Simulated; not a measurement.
# YbAs (Fm-3m): equation of state

How stiff is YbAs in PBE, and what volume does it want? The cell is scaled to several volumes.

Program: an electronic-structure code. These are calculated values, not measurements. Logs are shortened: lines on timing, memory, paths and dates and some standing lists are left out, and cuts for length are marked.

## Step 1: Starting point

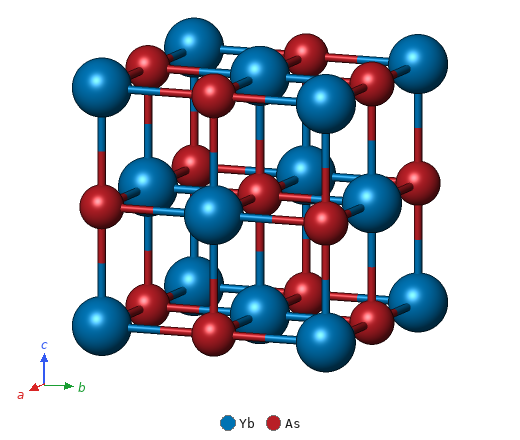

The structure, seen slightly off an axis (ytterbium blue, arsenic red).

## Step 2: Single point, PBE, collinear spin, ferromagnetic start, 21.74 Å³/atom (volume scaled by 0.94)

input.yaml

```yaml
crystal:
  lattice:
    - [0.0, 2.7908408237, 2.7908408237]
    - [2.7908408237, 0.0, 2.7908408237]
    - [2.7908408237, 2.7908408237, 0.0]
  atoms:
    - { symbol: Yb, position: [0.0, 0.0, 0.0], spin: 1.0 }
    - { symbol: As, position: [0.5, 0.5, 0.5] }
hamiltonian:
  xc: pbe
  pseudopotentials: { kind: paw }
magnetization:
  spin_polarized: true
kpoints:
  mp_grid: { grid: [8, 8, 8] }
scf:
  occupations: { method: fermi_dirac, width: 0.05 }
output:
  forces: true
  stress: true
  eigenvalues: true
  write_density: true
  write_potential: true
  elf: true
  volumetric_format: npy
```

Potentials or basis: built-in PAW.

On the command line:

```sh
$ dft run input.yaml --threads 2 --pin off --max-ram 5120MiB --backend cpu --events-out ev --progress --plain --runs-dir out
```

What it wrote:

```text
Warning: where an SCF of this run starts from atoms to list the orders of its open shells, Yb (site 0, from 0) starts with 0.44 μB on its 4f shell and 0.44 μB on its 5d shell, in the place of the 1.00 μB that the deck gives it: its open shells can hold no more by Hund's first rule. To start from spheres of the given moment, type scf.initial_density.shell_occupations: []
Warning: RAYON_NUM_THREADS=2 ignored (pool sized by the plan → 2); use --threads N
Engine: dft, aarch64-unknown-linux-gnu
Pseudopotentials: kind: paw
Pseudopotential: Yb, paw, valence charge 24, recommended cutoff 420 eV (normal), Yb.paw
Pseudopotential: As, paw, valence charge 15, recommended cutoff 420 eV (normal), As.paw
Functional definition: PBE
  parameter kappa = 0.804
  parameter beta = 0.06672455060314922
  exchange = pbe_x(kappa = kappa, mu = beta*pi^2/3)
  correlation = pbe_c(beta = beta)
Crystal: 2 atoms, lattice volume = 43.475 Å³
Basis set: ecut = 420 eV, 869 PW (Γ), exchange–correlation on 54×54×54 points (8 copies of the dense FFT grid, shifted against one another)
Bands: 24, of which v1, the nominal top of the filled ones, is band 20 counted from 1 (19 counted from 0)
Symmetry: 48 space group operations
Space group: Fm-3m (ITA 225), of the structure as read, at distance tolerance 3.5e-5 Å
Magnetic group: BNS 225.116 (UNI 1618), of the structure as read, at distance tolerance 3.5e-5 Å
k-points: 29 of 512
Non-local potential: Yb, projectors of the file, l = 0: 3, l = 1: 2, l = 2: 2, l = 3: 3
Non-local potential: As, projectors of the file, l = 0: 2, l = 1: 2, l = 2: 3, l = 3: 1
PAW form: soft (Blöchl's): semilocal exchange-correlation on the pseudo side does not see the compensation charge
PAW one-centre angular grid: Yb, 590 points (default); XC on 64 Gauss nodes
PAW one-centre angular grid: As, 590 points (default); XC on 64 Gauss nodes
Initial density: superposition of atomic densities (chi_scale 0.1, normalization cell)
Starting moments: Σ|m| = 1 μB on 1 of 2 sites
Initial wavefunctions: pseudopotential atomic-orbital guess
Functional: x = pbe(κ = 0.804, μ = 0.2195149727645171), c = pbe(β = 0.06672455060314922)
iter 1 solved again at ethr=2.68e-3 eV; its pass at ethr=3.10e-3 eV (dr2=1.05e0 eV) is discarded
SCF iter   1: F=—  HF=-18653.366436 eV  |F-HF|=—  |Δ(HF+E_count)|=         —  Δρ=4.26e-2 (↑4.26e-2 ↓1.51e-2)  dr2=1.05e0  dr2_m=1.85e-1  M=0.231 μB ∫|m|=0.232 μB  β_m=0.30  ethr=2.68e-3  ⟨swp⟩=1.0  Hψ=7736  notcnv=0
Mixer restart at iter 1: flushing history
preconditioner: auto → Kerker (q_TF=auto, 2.679 Å⁻¹)  [metal: Δε(μ)=0.004 eV  Ē_g=11.211 eV  σ=0.050 eV  W_gap=0.02  n_scr=14 (ndim 8)  ℏωp=29.3 eV  f_vac=0.000  D(μ)=3.03/eV (n_scr^D=26)]
spin=Collinear: Kerker preconditioning applied to the charge; magnetization (m = ρ↑ − ρ↓) channel mixes plain (no charge-response kernel on spin).
[... 15 lines left out ...]
WARN: the starting moments were not kept: the SCF closed with an absolute magnetisation of 3.5e-5 μB, where they sum to 1 μB in size (1 site). That is at most 0.1 of that sum. Measured as dr2_m measures the in/out step, that magnetisation stands 2.3e-9 eV from none, at or under the dr2_threshold of 1.0e-7 eV: it is no larger than a step whose dr2_m would equal this threshold. The system may hold no moment; this SCF shows only that its start led to no more than that. To try another start: raise the starting moments (crystal.atoms[].spin, magnetization.per_species, magnetization.initial_magnetization, or on a non-collinear deck that types none of these the spinor_matrix: blocks that start its atoms; where the total moment is fixed, keep their sum and leave initial_magnetization as it is; typed ones take the place of any that the run laid by itself, positive ones on a crystal's lanthanoids without a Hubbard term where scf.initial_density.shell_occupations: [] is typed) or, if the notice of its spin-set hold's release reads "site moments contracting" or "site moments show no strong build", lengthen the hold (scf.mixing.spin_hold: { on: { confirm: 4 } }). Each may lead to a state that holds a moment. A second SCF, from the converged charge density, with the starting moments and any scf.initial_density.shell_occupations laid on it anew, would have followed, and was not run: the deck does not ask for one (magnetization.retry_lost_moments is false, the default). To let it run, set magnetization.retry_lost_moments: true and run the deck again, where that key's refused combinations let it; where memory then withholds it, that run's warning says so.
SCF converged after 14 iterations
Magnetization: -0.0000 μB (19.5000 up, 19.5000 down)
Absolute magnetization: 0.0000 μB (∫|ρ↑−ρ↓|, with the PAW one-centre terms)
Spin contamination: 0.0000 ħ² per cell (⟨S²⟩ above its minimum at these occupations)
Per-site moments (μB) at R_I (Å): [(-3.2284557390535506e-5, 1.1512218397762501), (-1.6879164934760344e-6, 1.1512218397762501)]
Free energy (F): -18653.303932 eV
Harris-Foulkes:  -18653.303932 eV  (|F-HF|=8.45e-8)
Internal energy: -18653.274360 eV  (E = F + TS)
E sigma→0 (E₀):  -18653.289146 eV
Entropy (-TS):   -0.029572 eV (-14.786 meV/atom)
Fermi energy:    13.353466 eV
--- Per-component energies (eV) ---
  E_band       = -96.157952
  E_kinetic    = 472.209738
  E_local      = -7111.368423  (includes V_loc(G=0)·N_el)
  E_nonlocal   = -143.750162
  E_hartree    = 3304.686903
  E_xc         = -249.671132
  E_vxc        = -292.093843  (∫ρ·V_xc dr)
  E_paw        = -9176.181716  (= ΣΔE_a)
  E_vpaw       = 369.492238  (= ΣTr[D̂ρ^β])
  E_aug_tail   = 0.000010  (compensation charges beyond the density's cutoff)
  E_ewald      = -5749.199576
  E_smearing   = -0.029572  (= −TS)
  E_closure    = -0.000000  (closes the sum)
  Σ components = -18653.303932   (vs F -18653.303932, Δ=0.00e0)
--- Forces (eV/Å), atoms counted from 1 ---
  atom   1  Yb    -0.00000000    -0.00000000     0.00000000
  atom   2  As     0.00000000    -0.00000000     0.00000000
  max |Σ_I F_I| component: 2.07e-30 eV/Å
--- Stress (GPa, compression-positive) ---
        8.718819      -0.000000      -0.000000
       -0.000000       8.718819      -0.000000
        0.000000       0.000000       8.718819
  P = ⅓ Tr σ = 8.7188 GPa (87.188 kbar)
--- Band table (eV; the first three rows and the last of 58) ---
  k-point 0 ↑: bands = ["-37.5976", "-20.7734", "-20.7734", "-20.7562", "-20.7562", "-20.7562", "-9.7635", "-9.7635", "-9.7635", "2.2897", "12.5929", "12.5929", "12.5929", "12.9723", "13.0241", "13.0241", "13.0241", "15.0793", "15.0793", "15.0793", "16.1720", "16.1720", "16.1720", "17.2831"]
  k-point 1 ↑: bands = ["-37.5965", "-20.7736", "-20.7736", "-20.7561", "-20.7560", "-20.7560", "-9.8024", "-9.7654", "-9.7654", "2.5064", "12.3469", "12.5655", "12.5655", "12.9748", "13.0104", "13.0104", "13.0245", "13.8274", "14.2945", "14.2945", "16.5535", "16.5593", "16.5593", "18.3349"]
  k-point 2 ↑: bands = ["-37.5938", "-20.7742", "-20.7742", "-20.7560", "-20.7556", "-20.7556", "-9.8939", "-9.7700", "-9.7700", "3.0885", "11.0969", "12.4410", "12.4410", "12.9698", "12.9822", "12.9822", "13.0256", "13.1214", "13.4143", "13.4143", "16.8392", "17.3825", "17.3825", "20.2992"]
  k-point 28 ↓: bands = ["-37.5879", "-20.7740", "-20.7721", "-20.7554", "-20.7554", "-20.7538", "-9.9047", "-9.9047", "-9.8490", "3.9114", "11.3164", "11.4309", "11.4309", "12.9339", "12.9339", "12.9676", "12.9697", "12.9697", "13.0567", "13.1251", "17.7777", "17.7777", "18.4759", "20.5250"]
```

It took 4.7 s on 2 threads of Arm Neoverse V1, shared host; peak memory 0.39 GiB.

What came out:

* Free energy: -18653.3039 eV
* Pressure: 8.7 GPa
* Band gap on the k mesh: none (metal or under the smearing width)
* Net moment: 0.00 μB per cell
* Absolute moment: 0.00 μB per cell

Caveat: spin-orbit coupling is left out, which moves the levels of the heavy elements; without U or exact exchange the place of the open f shell is unreliable, which can spoil levels, moments and volumes; the starting moments weren't kept.

## Step 3: Single point, PBE, collinear spin, ferromagnetic start, 22.20 Å³/atom (volume scaled by 0.96)

Edit input.yaml of step 2 so:

```diff
@@ -2,5 +2,5 @@
   lattice:
-    - [0.0, 2.7908408237, 2.7908408237]
-    - [2.7908408237, 0.0, 2.7908408237]
-    - [2.7908408237, 2.7908408237, 0.0]
+    - [0.0, 2.8104952799, 2.8104952799]
+    - [2.8104952799, 0.0, 2.8104952799]
+    - [2.8104952799, 2.8104952799, 0.0]
   atoms:
```

Potentials or basis: built-in PAW.

On the command line:

```sh
$ dft run input.yaml --threads 2 --pin off --max-ram 5120MiB --backend cpu --events-out ev --progress --plain --runs-dir out
```

Run time: 4.8 s. Hardware: 2 threads of Arm Neoverse V1, shared host; peak memory 0.39 GiB.

It converged, with:

```
Free energy            : -18653.3488 eV
Pressure               : 6.9 GPa
Band gap on the k mesh : none (metal or under the smearing width)
Net moment             : 0.00 μB per cell
Absolute moment        : 0.00 μB per cell
```

Caveat: spin-orbit coupling is left out, which moves the levels of the heavy elements; without U or exact exchange the place of the open f shell is unreliable, which can spoil levels, moments and volumes; the starting moments weren't kept.

## Step 4: Single point, PBE, collinear spin, ferromagnetic start, 22.66 Å³/atom (volume scaled by 0.98)

Edit input.yaml of step 3 so:

```diff
@@ -2,5 +2,5 @@
   lattice:
-    - [0.0, 2.8104952799, 2.8104952799]
-    - [2.8104952799, 0.0, 2.8104952799]
-    - [2.8104952799, 2.8104952799, 0.0]
+    - [0.0, 2.8298786185, 2.8298786185]
+    - [2.8298786185, 0.0, 2.8298786185]
+    - [2.8298786185, 2.8298786185, 0.0]
   atoms:
```

On the command line:

```sh
$ dft run input.yaml --threads 2 --pin off --max-ram 5120MiB --backend cpu --events-out ev --progress --plain --runs-dir out
```

Wall time 4.8 s (2 threads of Arm Neoverse V1, shared host); peak memory 0.39 GiB.

The run converged. Its results:

```yaml
Free_energy: -18653.3835 eV
Pressure: 5.2 GPa
Band_gap_on_the_k_mesh: none (metal or under the smearing width)
Net_moment: 0.00 μB per cell
Absolute_moment: 0.00 μB per cell
```

Caveat: spin-orbit coupling is left out, which moves the levels of the heavy elements; without U or exact exchange the place of the open f shell is unreliable, which can spoil levels, moments and volumes; the starting moments weren't kept.

## Step 5: Single point, PBE, collinear spin, ferromagnetic start, 23.12 Å³/atom

Edit input.yaml of step 4 so:

```diff
@@ -2,5 +2,5 @@
   lattice:
-    - [0.0, 2.8298786185, 2.8298786185]
-    - [2.8298786185, 0.0, 2.8298786185]
-    - [2.8298786185, 2.8298786185, 0.0]
+    - [0.0, 2.849, 2.849]
+    - [2.849, 0.0, 2.849]
+    - [2.849, 2.849, 0.0]
   atoms:
```

On the command line:

```sh
$ dft run input.yaml --threads 2 --pin off --max-ram 5120MiB --backend cpu --events-out ev --progress --plain --runs-dir out
```

It took 5.1 s on 2 threads of Arm Neoverse V1, shared host; peak memory 0.4 GiB.

Results (log left out):

```
Free energy            : -18653.4089 eV
Pressure               : 3.7 GPa
Band gap on the k mesh : none (metal or under the smearing width)
Net moment             : 0.00 μB per cell
Absolute moment        : 0.00 μB per cell
```

Caveat: spin-orbit coupling is left out, which moves the levels of the heavy elements; without U or exact exchange the place of the open f shell is unreliable, which can spoil levels, moments and volumes; the starting moments weren't kept.

## Step 6: Single point, PBE, collinear spin, ferromagnetic start, 23.59 Å³/atom (volume scaled by 1.02)

Edit input.yaml of step 5 so:

```diff
@@ -2,5 +2,5 @@
   lattice:
-    - [0.0, 2.849, 2.849]
-    - [2.849, 0.0, 2.849]
-    - [2.849, 2.849, 0.0]
+    - [0.0, 2.8678680995, 2.8678680995]
+    - [2.8678680995, 0.0, 2.8678680995]
+    - [2.8678680995, 2.8678680995, 0.0]
   atoms:
@@ -21,5 +21 @@
   eigenvalues: true
-  write_density: true
-  write_potential: true
-  elf: true
-  volumetric_format: npy
```

Potentials or basis: built-in PAW.

On the command line:

```sh
$ dft run input.yaml --threads 2 --pin off --max-ram 5120MiB --backend cpu --events-out ev --progress --plain --runs-dir out
```

Wall time 3.7 s (2 threads of Arm Neoverse V1, shared host); peak memory 0.36 GiB.

It converged, with:

```
Free energy            : -18653.4259 eV
Pressure               : 2.3 GPa
Band gap on the k mesh : none (metal or under the smearing width)
Net moment             : 0.00 μB per cell
Absolute moment        : 0.00 μB per cell
```

Caveat: spin-orbit coupling is left out, which moves the levels of the heavy elements; without U or exact exchange the place of the open f shell is unreliable, which can spoil levels, moments and volumes; the starting moments weren't kept.

## Step 7: Single point, PBE, collinear spin, ferromagnetic start, 24.05 Å³/atom (volume scaled by 1.04)

Edit input.yaml of step 6 so:

```diff
@@ -2,5 +2,5 @@
   lattice:
-    - [0.0, 2.8678680995, 2.8678680995]
-    - [2.8678680995, 0.0, 2.8678680995]
-    - [2.8678680995, 2.8678680995, 0.0]
+    - [0.0, 2.8864911415, 2.8864911415]
+    - [2.8864911415, 0.0, 2.8864911415]
+    - [2.8864911415, 2.8864911415, 0.0]
   atoms:
```

On the command line:

```sh
$ dft run input.yaml --threads 2 --pin off --max-ram 5120MiB --backend cpu --events-out ev --progress --plain --runs-dir out
```

Run time: 3.8 s. Hardware: 2 threads of Arm Neoverse V1, shared host; peak memory 0.36 GiB.

The run converged. Its results:

| Property | Result |
| --- | --- |
| Free energy | -18653.4354 eV |
| Pressure | 1.0 GPa |
| Band gap on the k mesh | none (metal or under the smearing width) |
| Net moment | 0.00 μB per cell |
| Absolute moment | 0.00 μB per cell |

Caveat: spin-orbit coupling is left out, which moves the levels of the heavy elements; without U or exact exchange the place of the open f shell is unreliable, which can spoil levels, moments and volumes; the starting moments weren't kept.

## Step 8: Single point, PBE, collinear spin, ferromagnetic start, 24.51 Å³/atom (volume scaled by 1.06)

Edit input.yaml of step 7 so:

```diff
@@ -2,5 +2,5 @@
   lattice:
-    - [0.0, 2.8864911415, 2.8864911415]
-    - [2.8864911415, 0.0, 2.8864911415]
-    - [2.8864911415, 2.8864911415, 0.0]
+    - [0.0, 2.9048769311, 2.9048769311]
+    - [2.9048769311, 0.0, 2.9048769311]
+    - [2.9048769311, 2.9048769311, 0.0]
   atoms:
```

On the command line:

```sh
$ dft run input.yaml --threads 2 --pin off --max-ram 5120MiB --backend cpu --events-out ev --progress --plain --runs-dir out
```

Wall time 3.8 s (2 threads of Arm Neoverse V1, shared host); peak memory 0.37 GiB.

Results (log left out):

```
Free energy            : -18653.4379 eV
Pressure               : -0.1 GPa
Band gap on the k mesh : none (metal or under the smearing width)
Net moment             : 0.00 μB per cell
Absolute moment        : 0.00 μB per cell
```

Caveat: spin-orbit coupling is left out, which moves the levels of the heavy elements; without U or exact exchange the place of the open f shell is unreliable, which can spoil levels, moments and volumes; the starting moments weren't kept.

## Step 9: Equation of state, PBE, collinear spin, ferromagnetic start

Potentials or basis: built-in PAW.

No new run: the results of the series are fitted here.

Results:

```
Equilibrium volume : 24.46 Å³/atom (rough: see the caveat)
Bulk modulus       : 58 GPa (rough)
```

Energy against volume, from the lowest point:
| volume (Å³/atom) | energy (meV/atom) |
| --- | --- |
| 21.737 | 66.98 |
| 22.200 | 44.54 |
| 22.662 | 27.20 |
| 23.125 | 14.49 |
| 23.587 | 5.97 |
| 24.050 | 1.26 |
| 24.512 | 0.00 |

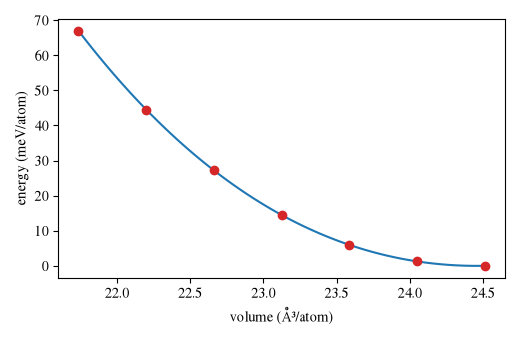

E(V) and its fit.

Caveat: the fit and the printed pressures may not fully agree, or the minimum may lie at the end of the range; spin-orbit coupling is left out, which moves the levels of the heavy elements; without U or exact exchange the place of the open f shell is unreliable, which can spoil levels, moments and volumes.
